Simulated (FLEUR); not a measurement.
## Energy of NbRu along an even scaling of the cell

System: NbRu (Pm-3m, 2 atoms in the cell).
Method: Kohn-Sham DFT of a periodic cell, LDA, all-electron, no spin polarisation (FLEUR MaX-R8.1 (later development tree)).

The 5 runs differ only in the geometry, by an even scaling of the cell at fixed fractional positions. The structure derives from an entry of the Crystallography Open Database.

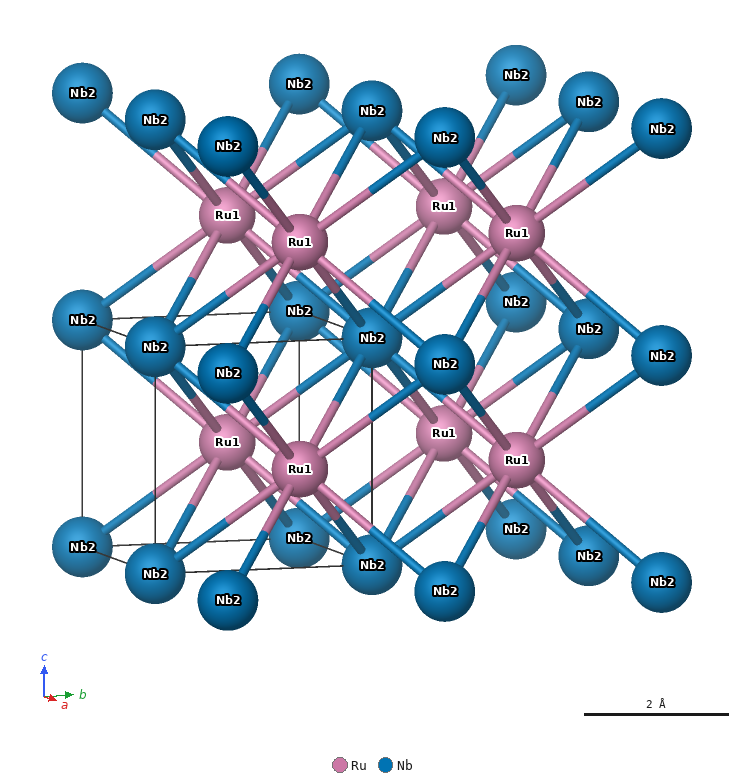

Figure 1. The structure of run 3 (ball-and-stick view of the cell of the calculation, repeated 2 × 2 × 2, seen slightly off an axis; atoms are numbered from 1 in the order of the input). An atom can appear more than once, as a periodic image.

**Input of run 3**
```
<?xml version="1.0" encoding="UTF-8" standalone="no"?>
<fleurInput fleurInputVersion="0.39">
   <comment>
      NbRu                                                                                                
   </comment>
   <calculationSetup>
      <cutoffs Kmax="4.19" Gmax="13.0" GmaxXC="13.0" numbands="0"/>
      <scfLoop itmax="60" minDistance="0.00001" maxIterBroyd="15" imix="Anderson" alpha="0.05" precondParam="0.0" spinf="2.0" sdNocoIR="T"/>
      <coreElectrons ctail="T" frcor="F" kcrel="0" coretail_lmax="0"/>
      <xcFunctional name="vwn" relativisticCorrections="F"/>
      <magnetism jspins="1"/>
      <soc l_soc="F" theta="0.0" phi="0.0" spav="F"/>
      <expertModes spex="0" secvar="F"/>
      <geometryOptimization l_f="F" forcealpha="1.0" forcemix="BFGS" epsdisp="0.00001" epsforce="0.00001"/>
      <ldaU l_linMix="F" mixParam="0.05" spinf="1.0"/>
   </calculationSetup>
   <cell>
      <bzIntegration valenceElectrons="29.0" mode="hist" fermiSmearingEnergy="0.00183747">
         <kPointListSelection listName="default-1"/>
         <!-- k-points included here -->
         <xi:include xmlns:xi="http://www.w3.org/2001/XInclude" href="kpts.xml"> </xi:include>
      </bzIntegration>
      <!-- symmetry operations included here -->
      <xi:include xmlns:xi="http://www.w3.org/2001/XInclude" href="sym.xml"> </xi:include>
      <bulkLattice scale="1.0000000000">
         <bravaisMatrix>
            <row-1>    6.0168879807264002     0.0000000000000000     0.0000000000000000</row-1>
            <row-2>    0.0000000000000000     6.0168879807264002     0.0000000000000000</row-2>
            <row-3>    0.0000000000000000     0.0000000000000000     6.0168879807264002</row-3>
         </bravaisMatrix>
      </bulkLattice>
   </cell>
   <atomSpecies>
      <species name="Ruthenium (Ru)" element="Ru" atomicNumber="44">
         <mtSphere radius="2.34" gridPoints="797" logIncrement="0.016"/>
         <atomicCutoffs lmax="10" lnonsphr="10"/>
         <electronConfig flipSpins="F">
            <coreConfig>(1s1/2) (2s1/2) (2p1/2) (2p3/2) (3s1/2) (3p1/2) (3p3/2) (3d3/2) (3d5/2)</coreConfig>
            <valenceConfig>(4s1/2) (4p1/2) (4p3/2) (5s1/2) (4d3/2) (4d5/2)</valenceConfig>
            <stateOccupation state="(5s1/2)" spinUp="0.500000" spinDown="0.500000"/>
            <stateOccupation state="(4d3/2)" spinUp="1.400000" spinDown="1.400000"/>
            <stateOccupation state="(4d5/2)" spinUp="2.100000" spinDown="2.100000"/>
         </electronConfig>
         <energyParameters s="5" p="5" d="4" f="4"/>
         <lo type="SCLO" l="0" n="4" eDeriv="0"/>
         <lo type="SCLO" l="1" n="4" eDeriv="0"/>
         <lo type="SCLO" l="1" n="4" eDeriv="1"/>
         <lo type="SCLO" l="2" n="4" eDeriv="2"/>
         <lo type="SCLO" l="3" n="4" eDeriv="2"/>
      </species>
      <species name="Niobium (Nb)" element="Nb" atomicNumber="41">
         <mtSphere radius="2.34" gridPoints="797" logIncrement="0.016"/>
         <atomicCutoffs lmax="10" lnonsphr="10"/>
         <electronConfig flipSpins="F">
            <coreConfig>(1s1/2) (2s1/2) (2p1/2) (2p3/2) (3s1/2) (3p1/2) (3p3/2) (3d3/2) (3d5/2)</coreConfig>
            <valenceConfig>(4s1/2) (4p1/2) (4p3/2) (5s1/2) (4d3/2) (4d5/2)</valenceConfig>
            <stateOccupation state="(5s1/2)" spinUp="0.500000" spinDown="0.500000"/>
            <stateOccupation state="(4d3/2)" spinUp="0.800000" spinDown="0.800000"/>
            <stateOccupation state="(4d5/2)" spinUp="1.200000" spinDown="1.200000"/>
         </electronConfig>
         <energyParameters s="5" p="5" d="4" f="4"/>
         <lo type="SCLO" l="0" n="4" eDeriv="0"/>
         <lo type="SCLO" l="1" n="4" eDeriv="0"/>
         <lo type="SCLO" l="1" n="4" eDeriv="1"/>
         <lo type="SCLO" l="2" n="4" eDeriv="2"/>
         <lo type="SCLO" l="3" n="4" eDeriv="2"/>
      </species>
   </atomSpecies>
   <atomGroups>
      <atomGroup species="Ruthenium (Ru)">
         <relPos label="                   1">1.000/2.000 1.000/2.000 1.000/2.000</relPos>
         <force calculate="T" relaxXYZ="TTT"/>
      </atomGroup>
      <atomGroup species="Niobium (Nb)">
         <relPos label="                   2">.0000000000 .0000000000 .0000000000</relPos>
         <force calculate="T" relaxXYZ="TTT"/>
      </atomGroup>
   </atomGroups>
   <output dos="F" band="F" slice="F">
      <checks vchk="F" cdinf="F"/>
      <bandDOS minEnergy="-.5*Htr" maxEnergy="0.5*Htr" sigma="0.015" storeEVData="T"/>
      <vacuumDOS vacdos="F" integ="F" star="F" nstars="0" locx1="0.0" locy1="0.0" locx2="0.0" locy2="0.0" nstm="0" tworkf="0.0"/>
      <unfoldingBand unfoldBand="F" supercellX="1" supercellY="1" supercellZ="1"/>
      <plotting iplot="0" polar="F">
         <plot TwoD="T" vec1="  1.0  0.0  0.0" vec2="  0.0  1.0  0.0" vec3="  0.0  0.0  1.0" zero="  0.0  0.0  0.0" file="plot"/>
      </plotting>
      <chargeDensitySlicing numkpt="0" minEigenval="0.0" maxEigenval="0.0" nnne="0" pallst="F"/>
      <specialOutput eonly="F"/>
      <moessbauerParams electricFieldGradient="T" isomerShift="T" coreHyperfine="T" valenceHyperfine="T"/>
      <magneticCircularDichroism mcd="F" energyLo="-10.0" energyUp="0.0"/>
   </output>
  <!-- We include the file relax.xml here to enable relaxations (see documentation) -->
  <xi:include xmlns:xi="http://www.w3.org/2001/XInclude" href="relax.xml"> <xi:fallback/> </xi:include>
</fleurInput>
```

Command:
```bash
inpgen -f crystal.txt -profile fastHighL; fleur_MPI
```

Lattice vectors (Å) and fractional positions of run 3:
```
   3.184000    0.000000    0.000000
   0.000000    3.184000    0.000000
   0.000000    0.000000    3.184000
Ru  0.500000  0.500000  0.500000
Nb  0.000000  0.000000  0.000000
```

Run 2 has the same physical settings and fractional positions; its lattice vectors (Å) are:
```
   3.140968    0.000000    0.000000
   0.000000    3.140968    0.000000
   0.000000    0.000000    3.140968
```

**Results, with one run withheld**

| run | volume per atom (Å³) | free energy per atom, from the lowest run given (meV) |
| --- | --- | --- |
| 1 | 15.171 | 0.00 |
| 2 | 15.494 | ? |
| 3 | 16.139 | 45.20 |
| 4 | 16.785 | 117.97 |
| 5 | 17.108 | 164.38 |

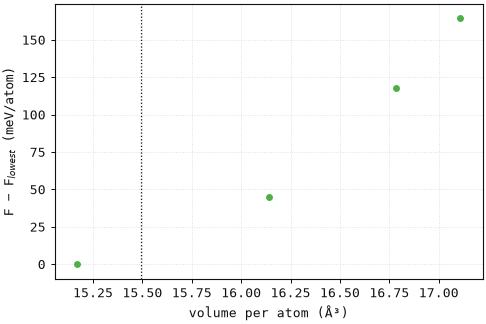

Figure 2. Free energy per atom of the runs given; the dotted line marks run 2.

Fit the runs given and predict run 2.

A quadratic polynomial in V^(−2/3) (the Birch–Murnaghan form), fitted to the 4 runs given, misses them by at most 0.10 meV per atom. With x = V^(−2/3) − 0.15573 Å⁻², it reads F = 57.757 − 15522 x + 1.0427e+06 x² (meV per atom). At run 2 it gives 5.38 meV per atom, and the run itself gives 5.21. The fit has no minimum inside this range.

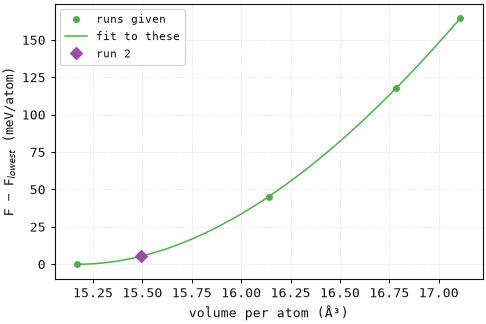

Figure 3. The fit and the withheld run.

**Output (run 2)**
```
Welcome to FLEUR        (www.flapw.de)
      MaX-Release 8.1          (www.max-centre.eu)

 ========== k-point set info ==========
 Selected k-point list: default-1
 k-point list type: mesh
 8 x 8 x 8
 Number of k points: 35

 ------------Calculation Setup---------------------------
 Number of MPI-tasks      :            1
 Number of PE/node        :            1
 Number of OMP-threads    :            1
 Most efficient MPI parallelization for:
           1           5           7          35
 Additional eigenvalue parallelization possible
 Number of basis functions:          350
 Approximate size of matrices (H+S) per k-point:         0.002 GB
 --------------------------------------------------------

 Iteration:     1   Distance:      15.54158591 me/bohr^3

 Iteration:     2   Distance:      14.31249662 me/bohr^3

 Iteration:     3   Distance:       6.62965193 me/bohr^3

 Iteration:     4   Distance:       4.82693050 me/bohr^3

 Iteration:     5   Distance:       8.58978906 me/bohr^3

 Iteration:     6   Distance:       2.14490700 me/bohr^3

 Iteration:     7   Distance:       1.64278765 me/bohr^3

 Iteration:     8   Distance:       0.61110554 me/bohr^3

 Iteration:     9   Distance:       0.30368163 me/bohr^3

 Iteration:    10   Distance:       0.11338248 me/bohr^3

 Iteration:    11   Distance:       0.03621324 me/bohr^3

 Iteration:    12   Distance:       0.00325631 me/bohr^3

 Iteration:    13   Distance:       0.00538127 me/bohr^3

 Iteration:    14   Distance:       0.00029438 me/bohr^3

 Iteration:    15   Distance:       0.00034041 me/bohr^3

 Iteration:    16   Distance:       0.00020681 me/bohr^3

 Iteration:    17   Distance:       0.00011788 me/bohr^3

 Iteration:    18   Distance:       0.00002800 me/bohr^3

 Iteration:    19   Distance:       0.00000867 me/bohr^3

 ********************************************************************
 Run finished successfully
 Stop message:
   all done
 ********************************************************************
```

Run times: 5 timed runs behind this (LDA equation of state; inputs of 2 atoms) took 34 to 39 s of wall time each (median 37 s), on one thread of Arm Neoverse V1. The hosts were shared with other jobs.
